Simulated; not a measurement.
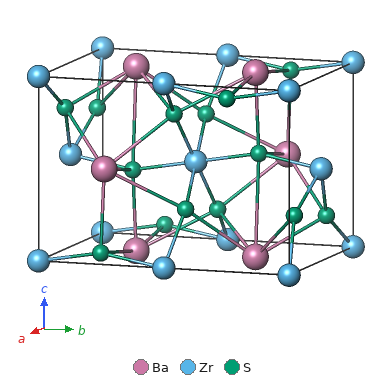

Crystal structure, ball-and-stick style, seen slightly off an axis. The outline marks the conventional unit cell.

BaZrS$_{3}$, space group Pnma (No. 62), a = 7.130 Å, b = 10.030 Å, c = 7.036 Å, α = 90.00°, β = 90.00°, γ = 90.00°. It goes back to a structure listed in the Materials Project. Earlier steps of the study may have refined or changed the cell and positions. It went into a calculation with the program.

This one geometry was computed with an electronic-structure code (DFT, plane waves, PAW) at five levels of theory: HSE06, r2SCAN, PBE with spin-orbit coupling, PBE and PBE0. It was relaxed beforehand with r2SCAN.

How does the band gap change with the level of theory?

Answer. PBE with spin-orbit coupling: a gap of 0.99 eV, direct; PBE: a gap of 1.04 eV, direct; r2SCAN: a gap of 1.36 eV, direct; HSE06: a gap of 1.80 eV, direct; PBE0: a gap of 2.47 eV, direct.

Collect the results in a table.

Answer.
| level | cutoff (eV) | k-mesh of the run's cell | gap (eV) | pressure (GPa) |
| --- | --- | --- | --- | --- |
| HSE06 | 420 | 2×2×2 | 1.80 | -0.6 |
| r2SCAN | 500 | 4×4×4 | 1.36 | 0.0 |
| PBE with spin-orbit coupling | 420 | 4×4×4 | 0.99 | 0.3 |
| PBE | 420 | 4×4×4 | 1.04 | 0.3 |
| PBE0 | 420 | 2×2×2 | 2.47 | -0.7 |

Gaps are taken on the k-mesh, the band path or extra points of each run.

Timing: 5 timed runs behind this (inputs of 20 atoms) took 4.7 to 67 s of wall time each (median 11 s), on one NVIDIA H100 GPU, with 4 threads of AMD EPYC 7R13 (Zen 3). Among them: r2SCAN single point, 4.7 s; PBE band structure, 11 s; HSE06 single point, 51 s; PBE0 single point, 67 s. Each time covers all that its run computed. The hosts were shared with other jobs. The program was a development build.
